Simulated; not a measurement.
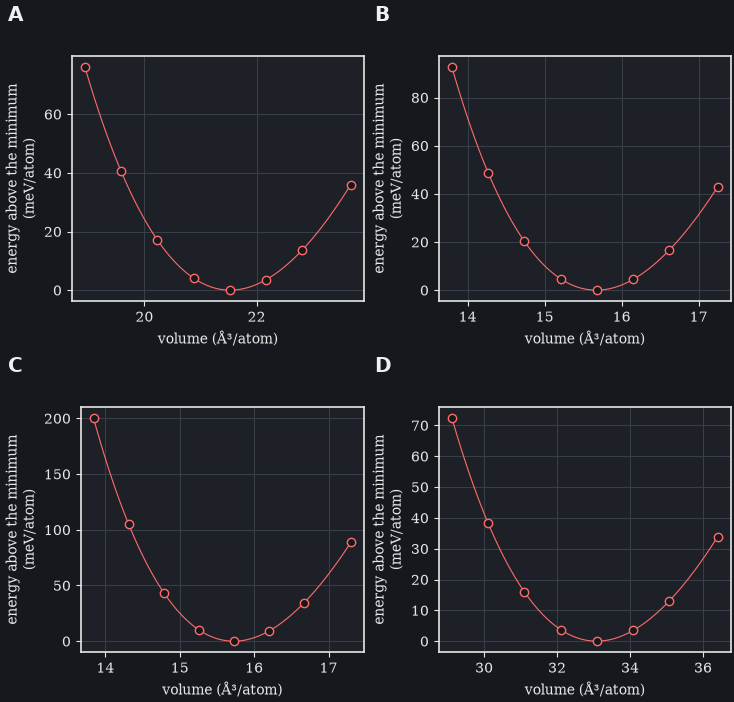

Each panel shows the energy above the minimum against volume for one of these solids: Ba₃PbO, Pm-3m (No. 221); CaAl₂Ge₂, P-3m1 (No. 164); MgPd, Pm-3m (No. 221); ScPt₃, Pm-3m (No. 221).

Computed with an electronic-structure code: third-order Birch-Murnaghan fit to density functional energies at scaled volumes of the given relaxed cell, shape and atoms relaxed at each volume (as far as symmetry leaves them free); energies count from the fitted minimum; plane waves with PAW datasets, Γ-centred k mesh. Level: r2SCAN, no spin polarisation.

**Which panel belongs to which solid?**

A is CaAl₂Ge₂ (energy above the minimum from 0.0 meV/atom to 76.0 meV/atom, V0 21.53 Å³/atom, B0 63.1 GPa); B is MgPd (energy above the minimum from 0.0 meV/atom to 92.6 meV/atom, V0 15.67 Å³/atom, B0 104 GPa); C is ScPt₃ (energy above the minimum from 0.0 meV/atom to 200.1 meV/atom, V0 15.73 Å³/atom, B0 219 GPa); D is Ba₃PbO (energy above the minimum from 0.0 meV/atom to 72.3 meV/atom, V0 33.08 Å³/atom, B0 38.7 GPa).

Time and hardware: 31 of the runs behind this (inputs of 2 to 5 atoms) took 7 s to 3.5 min of wall time each (median 26 s), on one thread of Arm Neoverse V1 or Arm Neoverse V2. The hosts were shared, so the times are rough. The program was a development build.
